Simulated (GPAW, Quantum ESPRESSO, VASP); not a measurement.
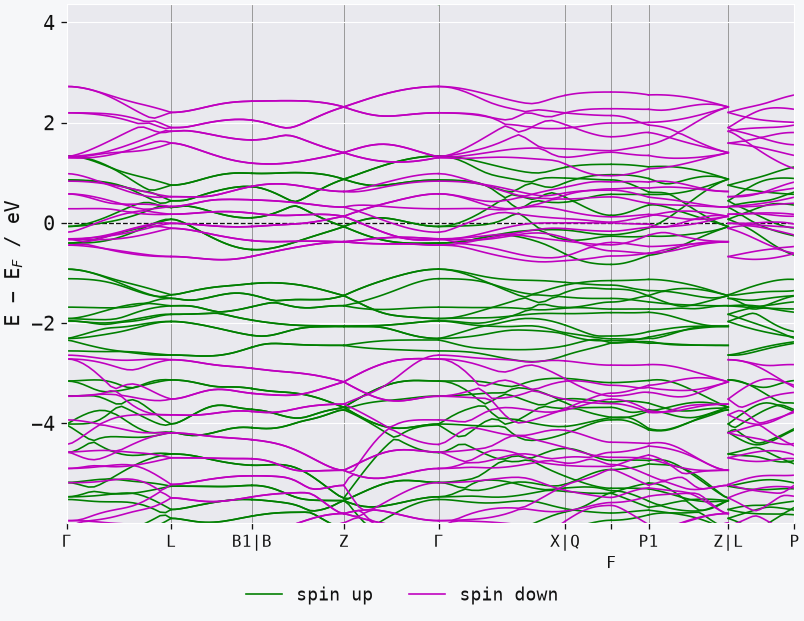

Band structure. Energies are counted from the Fermi level.

### Which of these calculations gave it?
A. B6Si, space group Pm-3m, 7 atoms in the cell (cubic a = 4.130 Å); PBE
B. rocksalt SnAs, space group Fm-3m, 2 atoms in the primitive cell (cubic a = 5.681 Å); PBEsol
C. fcc Zn, space group Fm-3m (No. 225), 1 atom in the primitive cell (cubic a = 3.930 Å); revPBE
D. corundum-type Fe2O3, space group R-3c (No. 167), 10 atoms in the primitive cell (a = 5.038 Å, c = 13.772 Å (hexagonal axes)); BLYP

D. A metal: bands cross the Fermi level along this path. A rhombohedral lattice: the path Γ–L–B1|B–Z–Γ–X|Q–F–P1–Z|L–P runs through the special points of its Brillouin zone.

VASP 6.6.1; BLYP, VASP PAW PBE potentials, release 64 (Fe, O), collinear spin, ferromagnetic start, no spin-orbit coupling, 7×7×7 k mesh, 520 eV cutoff, Fermi-Dirac smearing of 0.05 eV.

The run ends ferromagnetic, with 8.60 μB a cell. The PAW data sets were made with another functional. Semilocal functionals often make such compounds metallic where correlation or magnetic order opens a gap, which also shifts bond lengths. The magnetic state is the one that this start led to; another may lie lower. Bands are joined in order of energy, so crossings between the computed points show as kinks or gaps. In reduced coordinates of the cell that was run, L is (0.5, 0, 0), B1 is (0.5, 0.234, −0.234), B is (0.766, 0.5, 0.234), Z is (0.5, 0.5, 0.5), X is (0.367, 0, −0.367), Q is (0.633, 0.367, 0), F is (0.5, 0.5, 0), P1 is (0.633, 0.633, 0.234) and P is (0.766, 0.367, 0.367).

Run times: PBEsol band structure in Quantum ESPRESSO (2 atoms), 66 s on one thread. The hosts were shared, so the times are rough.
